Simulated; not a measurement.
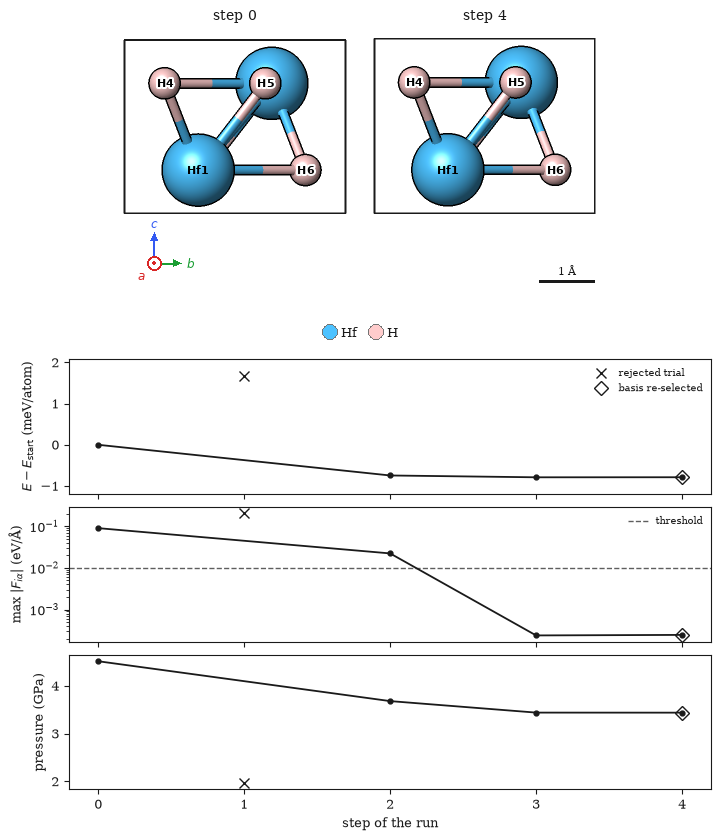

First and last geometry of a relaxation of crystalline HfH$_{3}$ (set up in P6_3/mmc), with the history of the run. A ball-and-stick model of the cell of the calculation, seen along the a axis.

Case: volume × 0.97, shape and atoms relaxed.

Computed with DFT r2SCAN, scalar-relativistic, plane waves, PAW. Set-up: plane-wave cutoff 500 eV; k-point mesh 9 × 9 × 12; occupations gaussian; smearing width 0.1 eV; no spin polarisation; cell relaxed at fixed volume; force threshold 0.01 eV/Å; at most 30 steps.

> What do the curves and the structures tell?

It converged. The energy falls by 0.8 meV per atom in 2 accepted moves (4 points after the start). The largest force component goes from 0.09 to 0.00025 eV/Å. Pressure: 4.52 GPa at the start and 3.44 GPa at the end. The line search rejected the trial step at point 1 of the run, counted from 0. At 1 point the geometry stayed and the basis and grid were re-selected for the new cell (energy shift of less than 0.05 meV per atom at most each time). The largest moves relative to the cell, 0.013 Å, are those of H atoms. Hf stays in place. The drawn cell changes at constant volume: a = b 4.677 → 4.661 Å (−0.3 %), c 3.180 → 3.202 Å (+0.7 %). Some distances before and after: Hf–Hf 3.180 → 3.202 Å, H–Hf 2.011 → 2.025 Å, H–Hf 2.342 → 2.333 Å. The space group stays P6_3/mmc (No. 194).

| step | E − E(0), meV/atom | largest force component, eV/Å | pressure, GPa | note |
| --- | --- | --- | --- | --- |
| 0 | 0.00 | 0.0901 | 4.52 |  |
| 1 | 1.68 | 0.2049 | 1.96 | rejected |
| 2 | -0.75 | 0.0223 | 3.68 |  |
| 3 | -0.79 | 0.0002 | 3.44 |  |
| 4 | -0.79 | 0.0002 | 3.44 | same geometry, new basis |

Run time: the r2SCAN fixed-volume relaxation behind this (8 atoms in its input) took 57 s (wall time) on 2 threads of Arm Neoverse V1. Launch command: `dft run input.yaml --threads 2 --pin off --max-ram 5120MiB --backend cpu --events-out ev --progress --plain --runs-dir out`. The host was shared, so the time is rough. The program was a development build.
